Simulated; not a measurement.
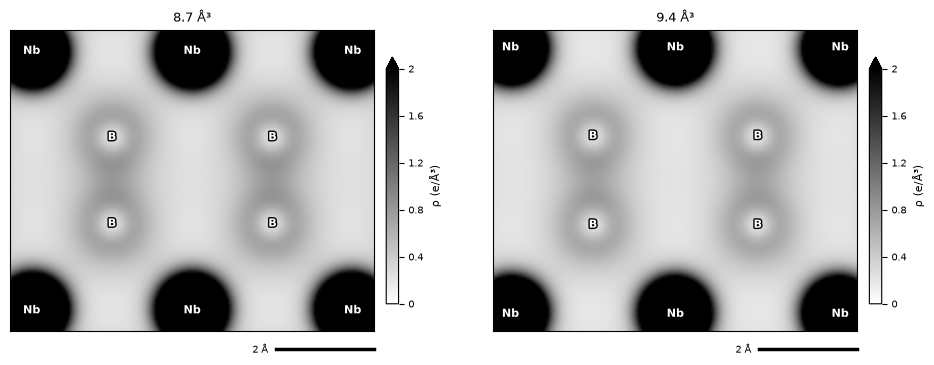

NbB2. The valence charge density (pseudo) of cells scaled evenly to different volumes (given per atom above each panel), on the (110) plane of each (indices in the axes of the cell below), at one length scale and on one colour scale.

Level of theory: Kohn-Sham DFT of a periodic cell, RPBE, built-in PAW.

The largest cell:

```yaml
crystal:
  lattice:
    - [3.12661, 0.00000, 0.00000]
    - [-1.56330, 2.70772, 0.00000]
    - [0.00000, 0.00000, 3.34950]
  atoms:
    - { symbol: Nb, position: [0.00000, 0.00000, 0.00000] }
    - { symbol: B, position: [0.66667, 0.33333, 0.50000] }
    - { symbol: B, position: [0.33333, 0.66667, 0.50000] }
```

| volume (Å³/atom) | B–B contact in the plane (Å) | ρ at its midpoint (e/Å³) | pressure (GPa) | 
| --- | --- | --- | --- |
| 8.73 | 1.758 | 0.803 | 24.5 | 
| 8.91 | 1.770 | ? | ? | 
| 9.45 | 1.805 | 0.741 | −1.2 | 

Q: What values belong in the row with question marks?

A: Over the known rows ln ρ falls by 1.71 per Å of B–B distance (the line through the two), which gives 0.787 e/Å³ at 1.770 Å; the calculation gives 0.786 e/Å³. For the pressure, a straight line in volume between the neighbouring rows gives 18.1 GPa; the calculation gives 17.1, lower because pressure rises ever faster on compression.

Timing: 3 timed runs behind this (RPBE single point; inputs of 3 atoms) needed 1.9 s of wall time each, on 2 threads of Arm Neoverse N1. Launch command: `dft run input.yaml --threads 2 --pin off --max-ram 5120MiB --backend cpu --events-out ev --progress --plain --runs-dir out`. The hosts were shared, so the times are rough. The program was a development build.
